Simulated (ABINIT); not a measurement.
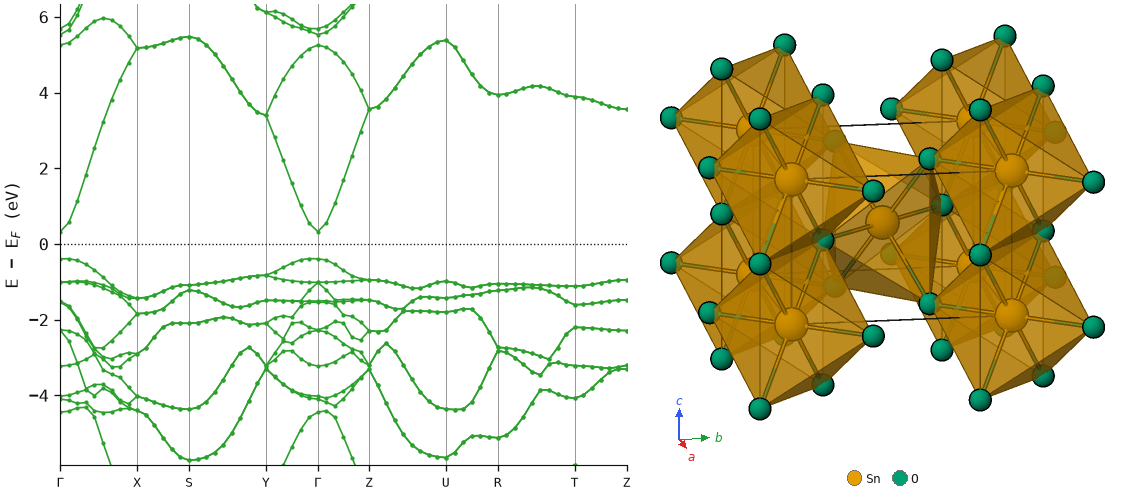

Band structure, beside the structure. Energies are counted from the Fermi level. The path runs straight from each named point to the next.

System: SnO₂, space group Pnnm, 6 atoms in the cell.

```cif
data_structure
_symmetry_space_group_name_H-M 'P 1'
_symmetry_Int_Tables_number 1
_cell_length_a 4.7880
_cell_length_b 4.8666
_cell_length_c 3.2409
_cell_angle_alpha 90.000
_cell_angle_beta 90.000
_cell_angle_gamma 90.000
_cell_volume 75.52
loop_
_atom_site_label
_atom_site_type_symbol
_atom_site_fract_x
_atom_site_fract_y
_atom_site_fract_z
_atom_site_occupancy
Sn1 Sn 0.00000 0.00000 0.00000 1
Sn2 Sn 0.50000 0.50000 0.50000 1
O1 O 0.70815 0.67896 0.00000 1
O2 O 0.20814 0.82104 0.50000 1
O3 O 0.79185 0.17896 0.50000 1
O4 O 0.29185 0.32104 0.00000 1
```

Method: PBEsol, JTH PAW PBE v2.0, no spin polarisation, no spin-orbit coupling, 6×6×8 k mesh, 626 eV cutoff, Fermi-Dirac smearing of 0.05 eV (ABINIT 10.8.3 (patched build)).

Q: What does the band structure say about the gap?

A: The bands leave a gap. The gap along this path is 0.71 eV, from the valence-band top between Y and Γ to the conduction-band bottom at Γ; the smallest direct gap, at Γ, is only slightly larger at 0.72 eV. At Γ the top valence band lies only 0.01 eV lower.

The PAW data sets were made with another functional. LDA, GGA and most meta-GGA functionals understate gaps. The cell is at −7 GPa in this functional. The usual form of SnO2 is rutile. In reduced coordinates of the cell that was run, X is (0, 0, 0.5), S is (0.5, 0, 0.5), Y is (0.5, 0, 0), Z is (0, 0.5, 0), U is (0, 0.5, 0.5), R is (0.5, 0.5, 0.5) and T is (0.5, 0.5, 0).

Timing: the PBEsol band structure behind this (6 atoms in its input) needed 6.2 min (wall time) on one thread of Arm Neoverse V2. Command: `abinit run.abi > log 2>&1`. The host was shared with other jobs.
